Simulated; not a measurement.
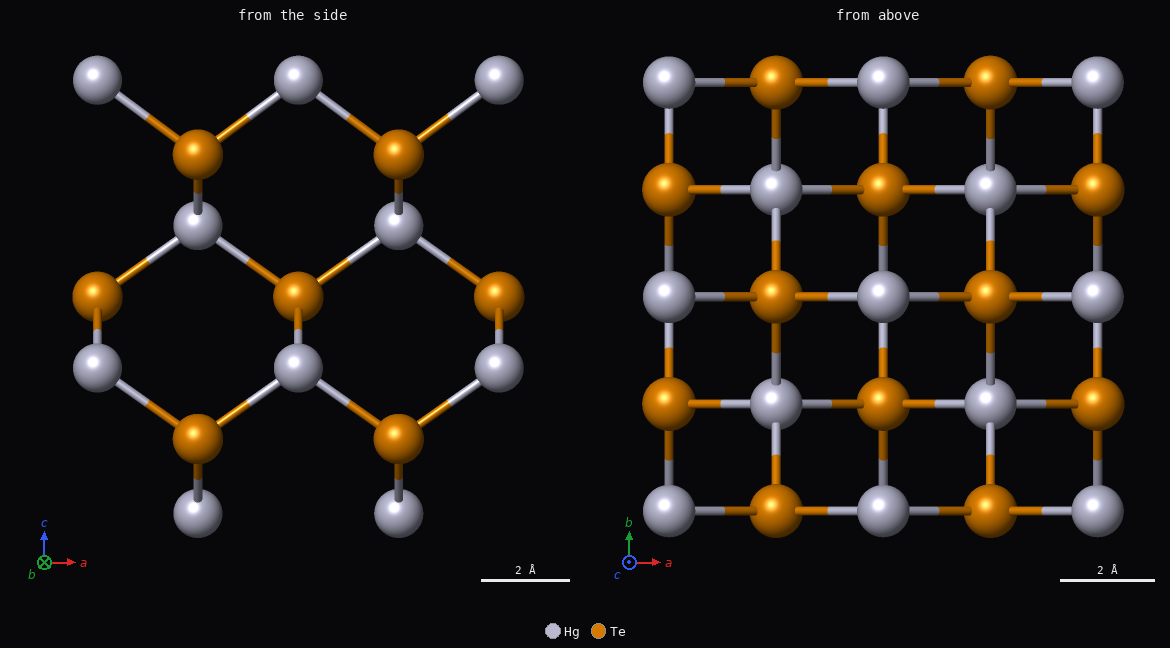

A ball-and-stick picture of a periodic slab, seen from the side and from above. The surface normal points up in side views; the vacuum is left out. 2×2 cells are drawn in the plane, with atoms at the edges repeated.

The cell holds 4 Hg, 3 Te. The slab was cut from bulk HgTe (F-43m).

Give the termination of both faces.

Answer. The top face ends in Hg, the bottom face in Hg. The two faces are alike.

How far apart are the outermost atoms along the normal?

Answer. About 10 Å from the lowest to the highest atom.

Name the atomic layers in order from the top face down.

Answer. Seven planes: Hg / Te / Hg / Te / Hg / Te / Hg.

Along which plane was the crystal cut?

Answer. (1 0 0).

Starting structure: a structure based on an entry of the Crystallography Open Database, from which, or from its relaxed cell, a slab was cut. The atoms were relaxed in a fixed cell with DFT PBEsol, scalar-relativistic, plane waves, PAW.

The PBEsol relaxation behind this (7 atoms in its input) needed 4.2 min of wall time on one thread of Intel Xeon 6975P-C (Granite Rapids), with a peak memory of 1.1 GiB. The host was shared, so the time is rough. The program was a development build.
